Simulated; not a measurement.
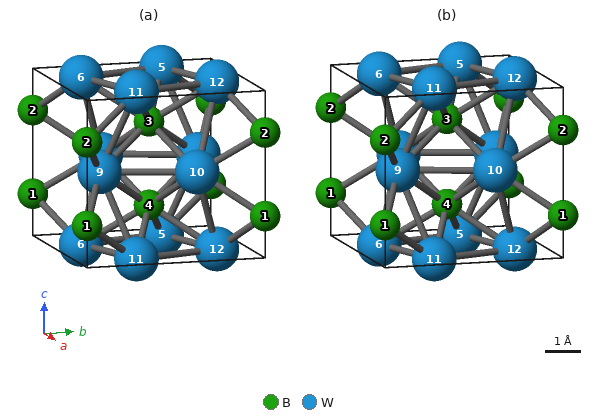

The structure of solid BW2 (set up in I4/mcm) before (left) and after (right) a relaxation, at one scale.

The picture is a ball-and-stick view of the cell of the calculation, seen slightly off an axis.

Case: biaxial strain in the a-b plane of -4.0 %; c and atoms relaxed.

All numbers below come from DFT r2SCAN, scalar-relativistic, plane waves, PAW. (plane-wave cutoff 500 eV; k-point mesh 6 × 6 × 8; occupations gaussian; smearing width 0.1 eV; no spin polarisation; cell relaxed at fixed a, b, gamma; force threshold 0.008 eV/Å; at most 40 steps)

Q: What changed between the two?

A: The run was cut off at its time limit before it had confirmed the relaxation, so the last structure need not be the relaxed one. The energy falls by 74.6 meV per cell of the calculation in 5 accepted moves (6 points after the start). The largest force component goes from 0.09 to under 0.0001 eV/Å. The pressure goes from 23.35 to 15.50 GPa. At 1 point the geometry stayed and the basis and grid were re-selected for the new cell (energy shift of 1.6 meV per cell of the calculation at most each time). The largest moves relative to the cell, 0.008 Å, are those of W atoms. B stays in place. The volume changes by +2.0 %, with a = b unchanged at 5.337 Å, c 4.875 → 4.972 Å (+2.0 %). Near-neighbour distances that change, for instance: W–W 3.042 → 3.088 Å, W–W 2.717 → 2.753 Å, W–W 2.574 → 2.591 Å, B–W 2.325 → 2.336 Å. The space group stays I4/mcm (No. 140).

The r2SCAN cell relaxation behind this (12 atoms in its input) was stopped at its time limit after 8.9 min of wall time on one thread of Arm Neoverse V1, with a peak memory of 0.92 GiB. Command: `dft run input.yaml --threads 1 --pin off --max-ram 2560MiB --backend cpu --events-out ev --progress --plain --runs-dir out`. The host was shared with other jobs. The program was a development build.
